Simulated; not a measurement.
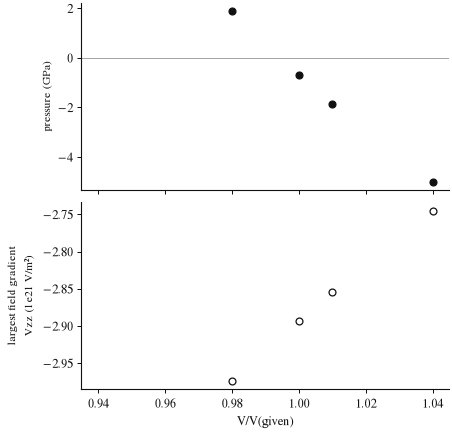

The plot gives the computed pressure and largest field gradient Vzz against V/V(given) for TiSe, space group P6_3/mmc (No. 194).

Starting cell:
```
CELL_PARAMETERS angstrom
3.55900 0.00000 0.00000
-1.77950 3.08218 0.00000
0.00000 0.00000 6.22000
ATOMIC_POSITIONS crystal
Ti 0.00000 0.00000 0.00000
Ti 0.00000 0.00000 0.50000
Se 0.33333 0.66667 0.25000
Se 0.66667 0.33333 0.75000
```

Computed with an electronic-structure code: periodic Kohn-Sham DFT of a crystal at fixed atoms, scaled to the stated factor times the given cell; pressure positive in compression. Level: PBEsol.

- method: all-electron PAW
- relativity: scalar
- k mesh: 11×11×6
- occupations: Fermi–Dirac
- smearing width: 0.05 eV
- nucleus: Gaussian

V(given) is 17.06 Å³/atom.

The point at V/V(given) 0.94 is left out of the plot. What does the calculation give there?

```tsv
V/V(given)	pressure (GPa)	largest field gradient Vzz (1e21 V/m²)
0.94	7.9	-3.149
```

Keep in mind: no gap: field gradients move with the k mesh; the atomic fractions, and in a volume scan the shape, are frozen while scaling, which makes layered, chain and framework solids too stiff.

Timing: 5 timed runs behind this (inputs of 4 atoms) took 21 to 49 s of wall time each (median 22 s), on one thread of Arm Neoverse V1. Launch command: `dft run input.yaml --threads 1 --pin off --max-ram 4096MiB --backend cpu --events-out ev --progress --plain --runs-dir out`. The hosts were shared with other jobs. The program was a development build.
